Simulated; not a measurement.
The coordinates of a crystal:

```
Hg Te S
1.0
     4.50865    0.00000    0.00000
    -2.25432    3.90460    0.00000
     0.00000    0.00000   24.06937
Hg Te S
6 3 3
Direct
  0.66667 0.33333 0.32662
  0.33333 0.66667 0.17639
  0.33333 0.66667 0.65995
  0.00000 0.00000 0.50972
  0.00000 0.00000 0.99329
  0.66667 0.33333 0.84305
  0.33333 0.66667 0.04699
  0.00000 0.00000 0.38032
  0.66667 0.33333 0.71365
  0.66667 0.33333 0.20001
  0.33333 0.66667 0.53334
  0.00000 0.00000 0.86667
```

Question: Give a crystallographic description of this input.

Answer: The compound is Hg₂TeS. Space group R3m (No. 160), lattice rhombohedral (trigonal R). It has 12 atoms to the cell (6 Hg, 3 Te, 3 S). Within bonding distance, the neighbour counts come to Hg 4, Te 4 and S 4.

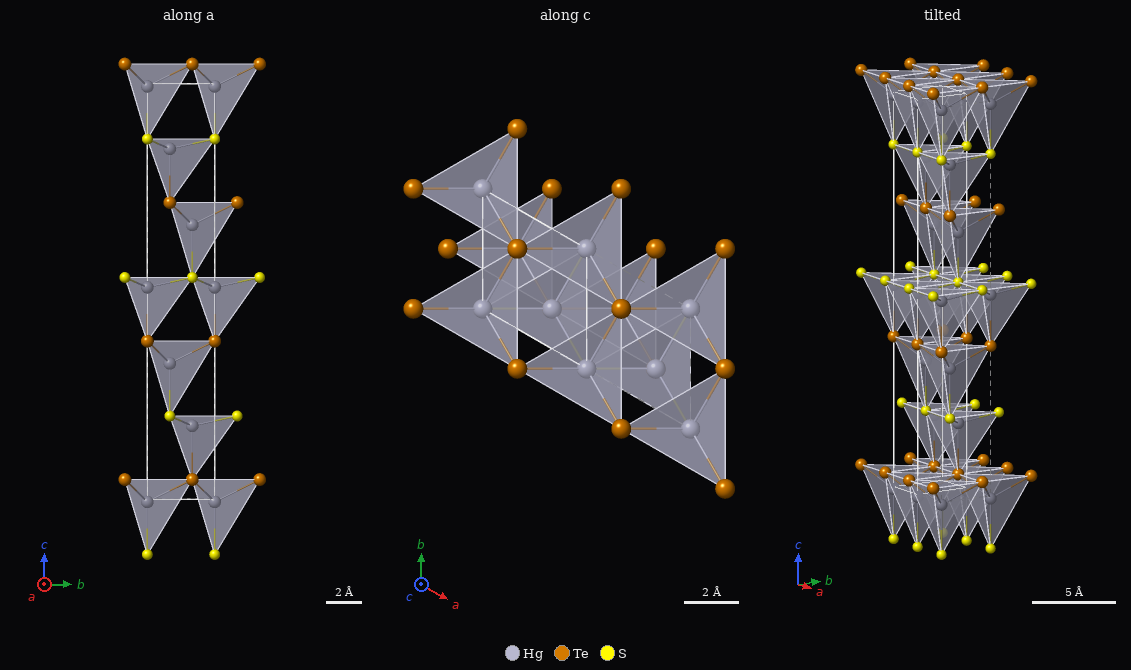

Shown here is a polyhedral view of the crystal, taken along the a axis, along the c axis and slightly off an axis. 2×1×1 cells are drawn; the solid outline is the conventional unit cell. A few atoms beyond the faces are included. Colours: mercury light grey, tellurium orange, sulfur yellow.

The structure comes from a structure listed in the Materials Project. The cell was then strained or its atoms displaced on purpose. It was run through an electronic-structure code as a DFT input.

At this level of theory the cell isn't at rest (stretched, at -5 GPa and force components up to 0.7 eV/Å), so its distances can differ from those at equilibrium, the more so the softer the solid.

Run time: the PBEsol single point behind this (4 atoms in its input) took 42 s on one thread (processor not recorded). The command was `dft run input.yaml --threads 1 --pin off --max-ram 1331MiB --backend cpu --events-out ev --progress --plain --runs-dir out`. The program was a development build.
